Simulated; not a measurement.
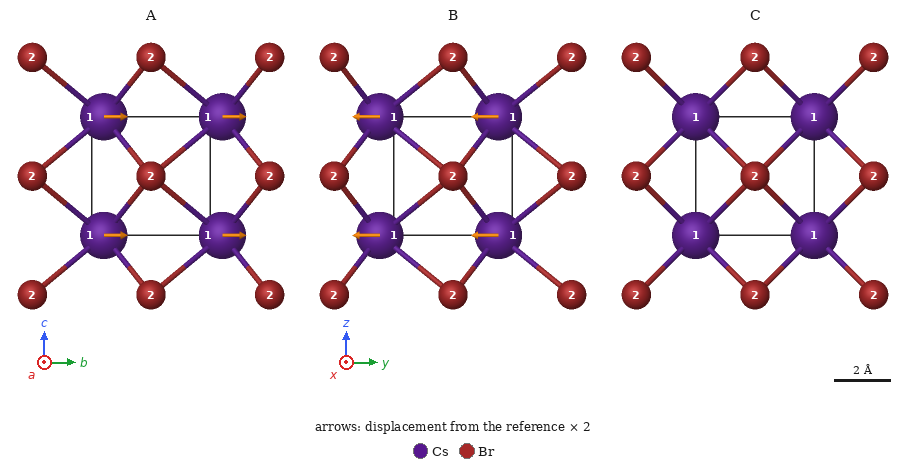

A scan of crystalline CsBr (Pm-3m): the whole Cs sublattice is shifted rigidly, along Cartesian [0 1 0], all else fixed. The picture is a ball-and-stick view of the cell of the calculation, seen along the a axis. Orange arrows: displacements from the reference.

The calculation used DFT LDA, scalar-relativistic, plane waves, PAW. (plane-wave cutoff 420 eV; k-point mesh 6 × 6 × 6; occupations gaussian; smearing width 0.05 eV; no spin polarisation). Energies (free energies at the smearing named) are counted from the cell as listed in its source, which wasn't relaxed.

### Rank the frames from lowest to highest energy.

Lowest first: C (the displacement 0.00 Å, 0.0 meV/cell), A (the displacement 0.4375 Å, 62.2 meV/cell), B (the displacement −0.50 Å, 82.3 meV/cell). Over the whole scan: the lowest computed point lies at the displacement 0.00 Å (0.0 meV/cell). The end points stand at 82.3 meV/cell (−0.50 Å) and 82.3 meV/cell (0.50 Å). A fit over the points gives a curvature at zero of about 0.62 eV/Å² per cell. The well is symmetric. At the highest point the shortest interatomic distance is 3.45 Å, against 3.71 Å in the reference. The distortion takes the space group from Pm-3m to P4mm.

Timing: 9 of the runs behind this (LDA single point; inputs of 2 atoms) took 1.4 to 4 s of wall time each (median 4 s), on one thread (processor not recorded). The program was a development build.
